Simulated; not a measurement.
# Energy of TiC along a strain of the cell

System: TiC (Fmmm, 2 atoms in the cell).
Method: DFT PBE, scalar-relativistic, plane waves, PAW, no spin polarisation.

The 7 runs differ only in the geometry, by a strain of the cell at fixed fractional positions. Against run 4, the strain is εxx = −0.97 η and εyy = η. The structure derives from an entry of the Crystallography Open Database.

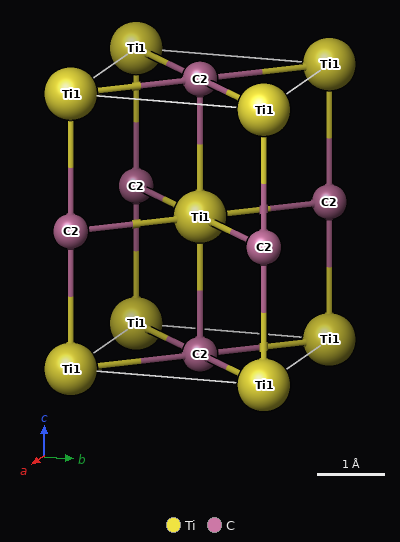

Figure 1. The structure of run 4 (ball-and-stick view of the cell 2 times as large as that of the calculation, set on its symmetry axes, seen slightly off an axis; atoms are numbered from 1 in the order of the input). An atom can appear more than once, as a periodic image.

## Input of run 4
```yaml
crystal:
  lattice:
    - [0.0, 2.13154, 2.164]
    - [2.19646, 0.0, 2.164]
    - [2.19646, 2.13154, 0.0]
  atoms:
    - { symbol: Ti, position: [0.0, 0.0, 0.0] }
    - { symbol: C, position: [0.5, 0.5, 0.5] }
basis:
  ecutwfc: 420
kpoints:
  mp_grid: { grid: [18, 18, 18] }
hamiltonian:
  xc: pbe
scf:
  occupations: { method: gaussian, width: 0.15 }
output:
  forces: true
  stress: true
  eigenvalues: true
```

Command:
```bash
dft run input.yaml --threads 1 --pin off --max-ram 2560MiB --backend cpu --events-out ev --progress --plain --runs-dir out
```

Run 3 differs from it as follows:
```diff
-    - [0.0, 2.13154, 2.164]
-    - [2.19646, 0.0, 2.164]
-    - [2.19646, 2.13154, 0.0]
+    - [0.0, 2.1099, 2.164]
+    - [2.2181, 0.0, 2.164]
+    - [2.2181, 2.1099, 0.0]
```

## Results, with one run withheld

```tsv
run	strain parameter η (%)	free energy per atom, from the lowest run given (meV)	pressure (GPa)
1	−2.0305	28.65	2.96
2	−1.5228	20.28	2.40
3	−1.0152	?	?
4	0.0000	3.14	1.26
5	0.5076	0.00	1.05
6	3.5533	7.56	1.55
7	5.5838	38.40	3.60
```

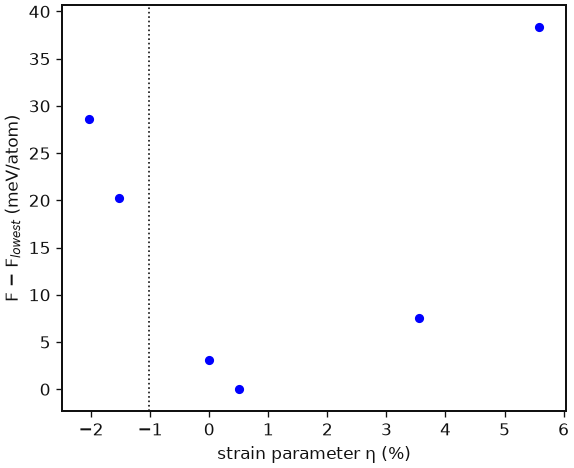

Figure 2. Free energy per atom of the runs given; the dotted line marks run 3.

Fit the runs given and predict run 3.

A cubic polynomial in the coordinate, fitted to the 6 runs given, misses them by at most 0.07 meV per atom. With x = η − 1.0152, it reads F = −1.9701 − 2.5393 x + 2.4732 x² + 0.0036227 x³ (meV per atom). At run 3 it gives 13.35 meV per atom, and the run itself gives 13.26. The fit has its minimum at η = 1.5280 %.

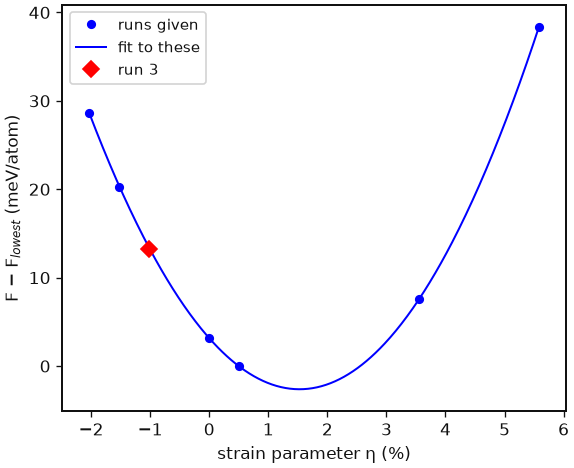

Figure 3. The fit and the withheld run.

## Output, shortened to warnings, some set-up lines, iterations and results (run 3)
```
Basis set: ecut = 420 eV, 391 PW (Γ), exchange–correlation on 48×48×48 points (8 copies of the dense FFT grid, shifted against one another)
Symmetry: 8 space group operations
k-points: 865 of 5832
Initial density: superposition of atomic densities (neutral atoms: chi_scale 0, normalization atom), corrected by the library's trained network
[...]
SCF iter   1: F=—  HF=-2752.242494 eV  |F-HF|=—  |Δ(HF+E_count)|=         —  Δρ=3.71e-3  dr2=2.04e-3  ethr=1.77e-3  ⟨swp⟩=4.3  Hψ=51373  notcnv=0
SCF iter   2: F=—  HF=-2752.242038 eV  |F-HF|=—  |Δ(HF+E_count)|=   4.57e-4  Δρ=2.35e-3  dr2=9.42e-4  ethr=1.27e-5  ⟨swp⟩=1.0  Hψ=17300  notcnv=0
SCF iter   3: F=—  HF=-2752.241925 eV  |F-HF|=—  |Δ(HF+E_count)|=   1.13e-4  Δρ=1.79e-4  dr2=2.28e-6  ethr=5.89e-6  ⟨swp⟩=2.1  Hψ=12054  notcnv=0
SCF iter   4: F=—  HF=-2752.241927 eV  |F-HF|=—  |Δ(HF+E_count)|=   1.88e-6  Δρ=2.95e-5  dr2=8.38e-8  ethr=1.43e-8  ⟨swp⟩=2.2  Hψ=16409  notcnv=0
SCF iter   5: F=-2752.241927 eV  HF=-2752.241927 eV  |F-HF|=1.60e-9  |Δ(HF+E_count)|=   1.40e-8  Δρ=5.45e-6  dr2=4.96e-9  ethr=5.24e-10  ⟨swp⟩=2.0  Hψ=17061  notcnv=0
SCF iter   6: F=-2752.241927 eV  HF=-2752.241927 eV  |F-HF|=8.55e-11  |Δ(HF+E_count)|=  2.59e-10  Δρ=8.77e-7  dr2=1.30e-10  ethr=3.10e-11  ⟨swp⟩=1.3  Hψ=31550  notcnv=0
SCF 1 converged in 6 iterations: F = -2752.241927 eV  dr2 = 1.30e-10
SCF converged after 6 iterations
Free energy (F): -2752.241927 eV
Harris-Foulkes:  -2752.241927 eV  (|F-HF|=8.55e-11)
Internal energy: -2752.238554 eV  (E = F + TS)
E sigma→0 (E₀):  -2752.240240 eV
Entropy (-TS):   -0.003373 eV (-1.687 meV/atom)
Fermi energy:    14.756373 eV
--- Per-component energies (eV) ---
  E_band       = -110.034577
  E_kinetic    = 362.693968
  E_local      = -774.929993  (includes V_loc(G=0)·N_el)
  E_nonlocal   = 32.019895
  E_hartree    = 314.853538
  E_xc         = -147.510919
  E_vxc        = -184.221816  (∫ρ·V_xc dr)
  E_paw        = -1145.293969  (= ΣΔE_a)
  E_vpaw       = -175.303767  (= ΣTr[D̂ρ^β])
  E_aug_tail   = 0.000123  (compensation charges beyond the density's cutoff)
  E_ewald      = -1394.071196
  E_smearing   = -0.003373  (= −TS)
  E_closure    = -0.000000  (closes the sum)
  Σ components = -2752.241927   (vs F -2752.241927, Δ=0.00e0)
--- Forces (eV/Å), atoms counted from 1 ---
  atom   1  Ti    -0.00000000     0.00000000     0.00000000
  atom   2  C      0.00000000    -0.00000000     0.00000000
  max |Σ_I F_I| component: 4.73e-30 eV/Å
--- Stress (GPa, compression-positive) ---
       -7.610678       0.000000      -0.000000
        0.000000      12.380564      -0.000000
       -0.000000      -0.000000       1.039078
  P = ⅓ Tr σ = 1.9363 GPa (19.363 kbar)
```

Timing: 7 timed runs behind this (PBE single point; inputs of 2 atoms) took 8.6 to 9.7 s of wall time each (median 9.2 s), on one thread of Arm Neoverse V2. The hosts were shared with other jobs. The program was a development build.
